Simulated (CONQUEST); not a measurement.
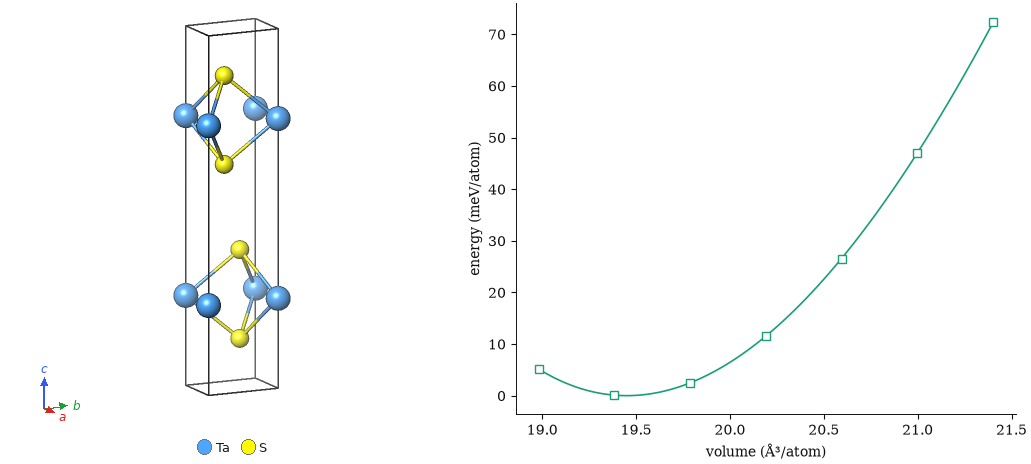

The figure shows the energy against volume for TaS₂, space group P6_3/mmc (No. 194). The conventional cell is drawn beside the plot.

The given structure:
```yaml
crystal:
  lattice:
    - [3.33852, 0.00000, 0.00000]
    - [0.00000, 5.78249, 0.00000]
    - [0.00000, 0.00000, 12.55107]
  atoms:
    - { symbol: Ta, position: [0.00000, 0.00000, 0.25000] }
    - { symbol: Ta, position: [0.50000, 0.50000, 0.25000] }
    - { symbol: Ta, position: [0.00000, 0.00000, 0.75000] }
    - { symbol: Ta, position: [0.50000, 0.50000, 0.75000] }
    - { symbol: S, position: [0.00000, 0.66667, 0.62653] }
    - { symbol: S, position: [0.50000, 0.16667, 0.62653] }
    - { symbol: S, position: [0.00000, 0.33333, 0.12653] }
    - { symbol: S, position: [0.50000, 0.83333, 0.12653] }
    - { symbol: S, position: [0.00000, 0.33333, 0.37347] }
    - { symbol: S, position: [0.50000, 0.83333, 0.37347] }
    - { symbol: S, position: [0.00000, 0.66667, 0.87347] }
    - { symbol: S, position: [0.50000, 0.16667, 0.87347] }
```

Computed with CONQUEST 1.3: DFT in numerical atomic orbitals with pseudopotentials, no spin polarisation; energies at scaled volumes of the given cell, shape and fractions fixed, counted from the fit's minimum, third-order Birch-Murnaghan fit. Level: LDA.

- k mesh: 8×5×3
- occupations: Fermi–Dirac
- smearing width: 0.05 eV
- potentials: PseudoDojo NC LDA
- program settings: basis DZP, grid points 32,60,120

From this curve and the settings, what does the calculation give for the pressure at the same points?

The pressure falls from 3.69 GPa at volume 18.98 Å³/atom to −11.02 GPa at 21.40 Å³/atom, and changes sign near 19.46 Å³/atom.

| volume (Å³/atom) | pressure (GPa) |
| --- | --- |
| 18.98 | 3.69 |
| 19.38 | 0.54 |
| 19.79 | −2.39 |
| 20.19 | −4.81 |
| 20.60 | −7.09 |
| 21.00 | −9.13 |
| 21.40 | −11.02 |

Limits of the calculation: shape and atomic fractions are frozen while scaling, which makes layered, chain and framework solids too stiff.

Cost: the LDA equation of state behind this needed 11 min of wall time on one thread of AMD EPYC 9R45 (Zen 5). The host was shared with other jobs.
